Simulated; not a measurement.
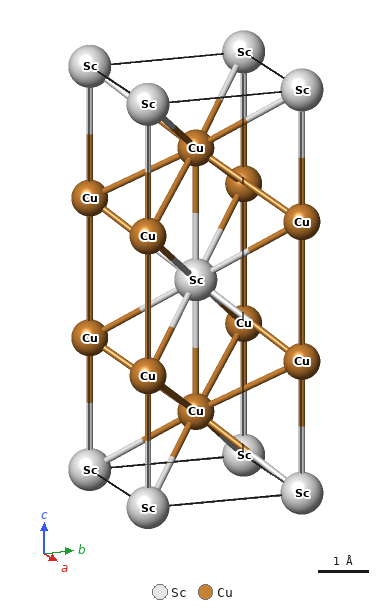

Crystal structure, ball-and-stick style, seen slightly off an axis. The parallelepiped is the conventional unit cell. Cell: a = 3.31 Å, b = 3.31 Å, c = 8.37 Å, α = 90.00°, β = 90.00°, γ = 90.00°.

Provenance: a structure listed in the Materials Project. Earlier steps of the study may have refined or changed the cell and positions. An electronic-structure calculation with the program was run on it.

Question: Notes on the structure:

Answer: The solid is ScCu₂. It belongs to space group I4/mmm (No. 139) and has a body-centred tetragonal lattice. Content of the cell: 2 Sc, 4 Cu (Z = 2). Sc is linked to ten Cu at about 2.7 Å. Each Cu has five Sc and five Cu (about 2.7 Å to Sc, 2.7 to 2.9 Å to Cu). The bonds build a three-dimensional framework.

Electronic-structure method: unnamed code, DFT PBEsol, scalar-relativistic, plane waves, PAW. Parameters: plane waves up to 420 eV, k-points about 0.13 Å⁻¹ apart, Gaussian smearing of 0.1 eV, no spin polarisation.

Question: What is the band gap, if any?

Answer: A metal: bands cross the Fermi level.

Question: What are the atomic charges by Bader's partition?

Answer: Sc +1.41 e; Cu -0.70 e.

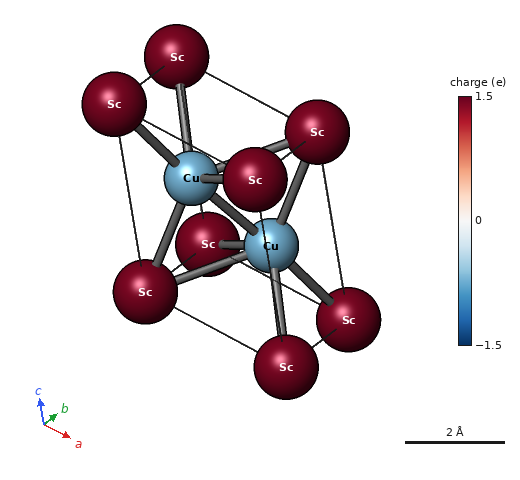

The atoms coloured by those charges. The run's cell of 3 atoms is drawn in a reduced setting, so axes and origin can differ from the first picture.

Question: Is this the optimised geometry for these settings?

Answer: No. The largest force is 0.03 eV/Å, on Cu. The pressure is -5.2 GPa, so the cell would contract.

Time and hardware: the PBEsol single point behind this (3 atoms in its input) took 76 s of wall time on one thread of Intel Xeon Platinum 8488C (Sapphire Rapids), with a peak memory of 1.3 GiB. Launch command: `dft run input.yaml --threads 1 --pin off --max-ram 2560MiB --backend cpu --events-out ev --progress --plain --runs-dir out`. The host was shared, so the time is rough. The program was a development build.
